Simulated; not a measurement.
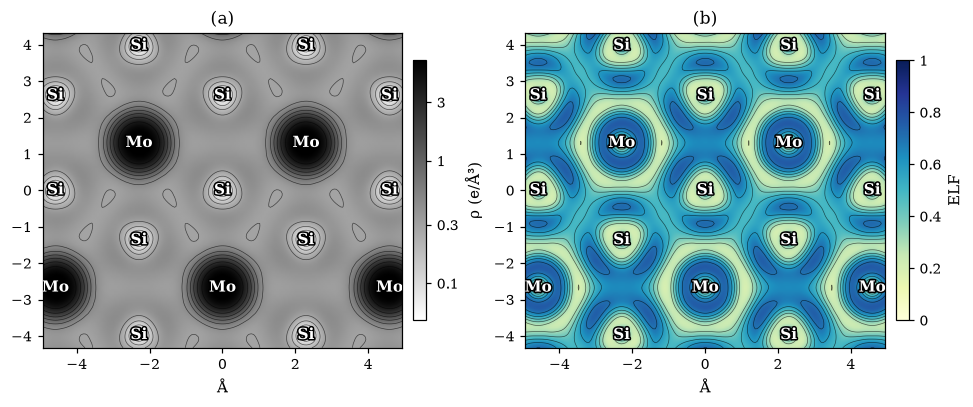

Figure. Si2Mo. (a) valence pseudo-density; (b) electron localisation function on the (001) plane of the conventional cell.

Space group P6₂22; a cell that goes back to a database of computed crystals (as listed there, or changed since), not necessarily the ambient phase; computed pressure about 4 GPa in this cell; computed without spin polarisation.

Computed with an electronic-structure code, DFT PBE, scalar-relativistic, plane waves, PAW.

What do the fields say about this system?

Answer.
- The plane passes through Si and Mo nuclei.
- Si–Si (2.60 Å): ρ is about 0.34 e/Å³ halfway; the ELF peaks at about 0.65 between the atoms.
- Si–Mo (2.64 Å): the density is about 0.39 e/Å³ at the midpoint; the ELF peaks at about 0.75 in the valence shell of Si, 0.9 Å from its nucleus, and is about 0.40 at the midpoint.
- Si–Si (2.67 Å): ρ at the midpoint is about 0.3 e/Å³; the ELF peaks at about 0.55 in the valence shell of Si, 0.9 Å from its nucleus, and is about 0.50 at the midpoint.
- Between the atoms the lowest density in this plane is 0.29 e/Å³.
- The features right at Mo lie inside the PAW spheres, where the map follows smoothed inner orbitals and isn't to be read closely.

The PBE relaxation behind this (9 atoms in its input) took 38 s on 2 threads of Arm Neoverse V2, with a peak memory of 0.57 GiB. Command: `dft run input.yaml --threads 2 --pin off --max-ram 5120MiB --backend cpu --events-out ev --progress --plain --runs-dir out`. The host was shared with other jobs. The program was a development build.
